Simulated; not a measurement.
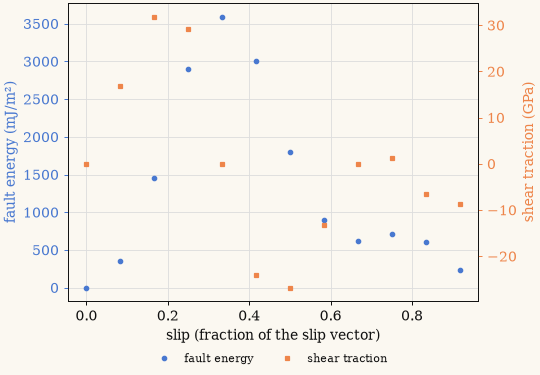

The plot gives the computed fault energy and shear traction against slip for Ti₂AlC, space group P6_3/mmc (No. 194).

Starting cell:
```yaml
crystal:
  lattice:
    - [-3.03791, 0.00000, 0.00000]
    - [1.51895, -2.63091, 0.00000]
    - [0.00000, 0.00000, 13.63650]
  atoms:
    - { symbol: Ti, position: [0.66667, 0.33333, 0.91663] }
    - { symbol: Ti, position: [0.33333, 0.66667, 0.41663] }
    - { symbol: Ti, position: [0.33333, 0.66667, 0.75007] }
    - { symbol: Ti, position: [0.66667, 0.33333, 0.25007] }
    - { symbol: Al, position: [0.66667, 0.33333, 0.58335] }
    - { symbol: Al, position: [0.33333, 0.66667, 0.08335] }
    - { symbol: C, position: [0.00000, 0.00000, 0.83335] }
    - { symbol: C, position: [0.00000, 0.00000, 0.33335] }
```

Method: rigid slide of a crystal across a plane by tilting cell vector c, one fault a cell, unrelaxed, by plane-wave density functional theory with PAW datasets, free energies less that of the undisturbed cell; scalar-relativistic. Level: PBEsol, no spin polarisation.

| setting | value |
| --- | --- |
| wave cutoff | 420 eV |
| k mesh | 15×15×3 |
| occupations | Gaussian |
| smearing width | 0.15 eV |
| k shift | (0, 0, 0) (mesh steps) |
| start | relaxed |
| height of the cut | 0 (fraction of cell vector c) |
| slip vector | (1, -1) (multiples of cell vectors a and b) |

Question: How high is the barrier to slip, and is there a metastable fault?

Answer: The highest fault energy among the points, a lower bound to the barrier to rigid slip along this vector, is 3590 mJ/m² at slip 0.333; a local minimum of 625 mJ/m² at slip 0.667 lies on this line, which needn't make it a metastable fault.

Question: What does the shear traction do across the range?

Answer: It goes from 0.00 GPa at slip 0.0000 to −8.71 GPa at 0.9167, not monotonically, with a high of 31.87 GPa at 0.1667 and a low of −26.81 GPa at 0.5000.

Question: What does the calculation give for the spacing at cut?

Answer: 2.27 Å.

Timing: 12 of the runs behind this (PBEsol single point; inputs of 8 atoms) took 7.8 to 44 s of wall time each (median 32 s), on 2 threads of Arm Neoverse V2. Launch command: `dft run input.yaml --threads 2 --pin off --max-ram 5120MiB --backend cpu --events-out ev --progress --plain --runs-dir out`. The hosts were shared, and the program was a development build.
